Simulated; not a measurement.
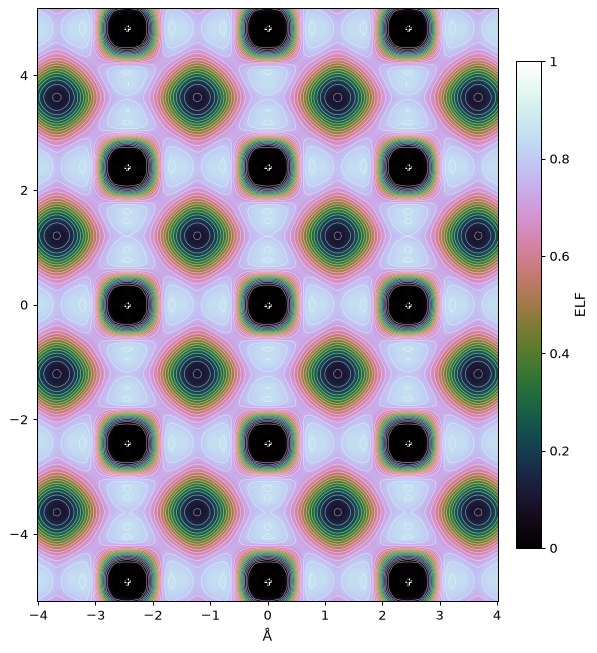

The electron localisation function on a plane through atoms (crosses mark nuclei in the plane).

The calculation used an electronic-structure code, DFT r2SCAN, scalar-relativistic, plane waves, PAW.

Candidates:
A. P, a = 2.45 Å, b = 2.45 Å, c = 4.82 Å, α = 90.00°, β = 89.99°, γ = 90.00°. Space group P4/mmm; a cell that goes back to a database of computed crystals (as listed there, or changed since), not necessarily the ambient phase.
B. Pb, a = 3.48 Å, b = 3.48 Å, c = 5.69 Å, α = 90.00°, β = 90.00°, γ = 120.00°. Space group P6₃/mmc; changed on purpose from its base cell (strain +0.0175 x Voigt [0, 0, 1, 0, 0, 0], atoms carried along).

**Which candidate gave the map?**

Candidate A: P on the (100) plane of the calculation cell, which holds P. P–P (2.42 Å): the ELF peaks at about 0.85 between the atoms. P–P (2.45 Å): the ELF peaks at about 0.85 between the atoms.

Wall-clock times with 2 atoms in the input: r2SCAN single point, 33 s on one thread of Intel Xeon Platinum 8259CL (Skylake/Cascade Lake); r2SCAN cell relaxation, 2.5 min on one thread of Intel Xeon at 2.7 GHz. This isn't a like-for-like benchmark. The hosts were shared, and the program was a development build.
